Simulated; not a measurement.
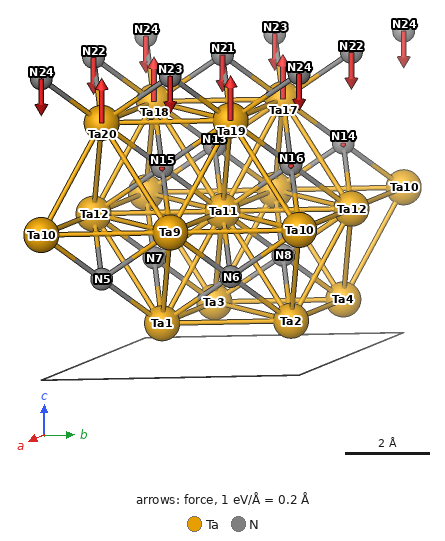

Starting geometry of a slab of composition TaN (cut from the Fm-3m phase) with the computed forces as red arrows. Style: ball-and-stick. Shown: the cell of the calculation, outlined in the plane, without the vacuum (origin shifted), slightly off an axis.

Case: clean slab, lower planes held. The slab is the (1 1 1) face of TaN. 12 atoms are held fixed.

All numbers below come from DFT PBE+D3(BJ), scalar-relativistic, plane waves, PAW.

Input
```yaml
crystal:
  lattice:
    - [6.2014901218, 0.0, 0.0]
    - [-3.1007450609, 5.3706479868, 0.0]
    - [0.0, 0.0, 22.3293693514]
  atoms:
    - { symbol: Ta, position: [0.1666666667, 0.3333333333, 0.3582725456] }
    - { symbol: Ta, position: [0.1666666667, 0.8333333333, 0.3582725456] }
    - { symbol: Ta, position: [0.6666666667, 0.3333333333, 0.3582725456] }
    - { symbol: Ta, position: [0.6666666667, 0.8333333333, 0.3582725456] }
    - { symbol: "N", position: [0.3333333333, 0.1666666667, 0.4149635274] }
    - { symbol: "N", position: [0.3333333333, 0.6666666667, 0.4149635274] }
    - { symbol: "N", position: [0.8333333333, 0.1666666667, 0.4149635274] }
    - { symbol: "N", position: [0.8333333333, 0.6666666667, 0.4149635274] }
    - { symbol: Ta, position: [0.5, 0.5, 0.4716545091] }
    - { symbol: Ta, position: [0.5, 0.0, 0.4716545091] }
    - { symbol: Ta, position: [0.0, 0.5, 0.4716545091] }
    - { symbol: Ta, position: [0.0, 0.0, 0.4716545091] }
    - { symbol: "N", position: [0.6666666667, 0.3333333333, 0.5283454909] }
    - { symbol: "N", position: [0.6666666667, 0.8333333333, 0.5283454909] }
    - { symbol: "N", position: [0.1666666667, 0.3333333333, 0.5283454909] }
    - { symbol: "N", position: [0.1666666667, 0.8333333333, 0.5283454909] }
    - { symbol: Ta, position: [0.8333333333, 0.6666666667, 0.5850364726] }
    - { symbol: Ta, position: [0.8333333333, 0.1666666667, 0.5850364726] }
    - { symbol: Ta, position: [0.3333333333, 0.6666666667, 0.5850364726] }
    - { symbol: Ta, position: [0.3333333333, 0.1666666667, 0.5850364726] }
    - { symbol: "N", position: [0.0, 0.5, 0.6417274544] }
    - { symbol: "N", position: [0.0, 0.0, 0.6417274544] }
    - { symbol: "N", position: [0.5, 0.5, 0.6417274544] }
    - { symbol: "N", position: [0.5, 0.0, 0.6417274544] }
basis:
  ecutwfc: 420
kpoints:
  mp_grid: { grid: [4, 4, 1] }
hamiltonian:
  xc: pbe
  dispersion: d3bj
scf:
  occupations: { method: gaussian, width: 0.1 }
output:
  forces: true
  eigenvalues: true
  write_density: true
  write_potential: true
  elf: true
  volumetric_format: npy
relax:
  adjacent_minimum: "off"
  f_tol: 0.03
  max_steps: 70
  constraints: [{ sites: [0, 1, 2, 3, 4, 5, 6, 7, 8, 9, 10, 11] }]
efield:
  axis: 3
  dipole_correction: true
  ramp_width: 0.04
```

Launched with:
```bash
dft run input.yaml --threads 4 --pin off --max-ram 10240MiB --backend cpu --events-out ev --progress --plain --runs-dir out
```

**Is this structure relaxed? If not, where do the atoms go?**

It isn't relaxed: the largest force vector, on Ta atoms, is 5.51 eV/Å. The atoms end up moving mostly along the starting forces (cosine between the two patterns 0.94). The energy falls by 3.656 eV per cell of the calculation in 4 geometry steps. The largest force component left free by the constraints goes from 5.5 to 0.003 eV/Å. The largest moves, 0.22 Å, are those of N21, N22, N23 and N24. N21 goes along the normal (−c). Largest moves by element: N 0.22 Å, Ta 0.13 Å. The lattice vectors keep their values. Among the contacts that change: Ta17–N21 2.193 → 2.012 Å, Ta10–Ta18 3.101 → 3.208 Å, N13–Ta17 2.193 → 2.271 Å. Bond angles that change, for instance: Ta17–N23–Ta19 90.0° → 100.8°, Ta17–N16–Ta19 90.0° → 86.1°, Ta10–N16–Ta17 180.0° → 177.3°.

Time and hardware: a run of the PBE+D3(BJ) relaxation behind this (24 atoms in its input) took 80 s of wall time on 4 threads of Arm Neoverse V1, with a peak memory of 1.7 GiB. The host was shared, so the time is rough. The program was a development build.
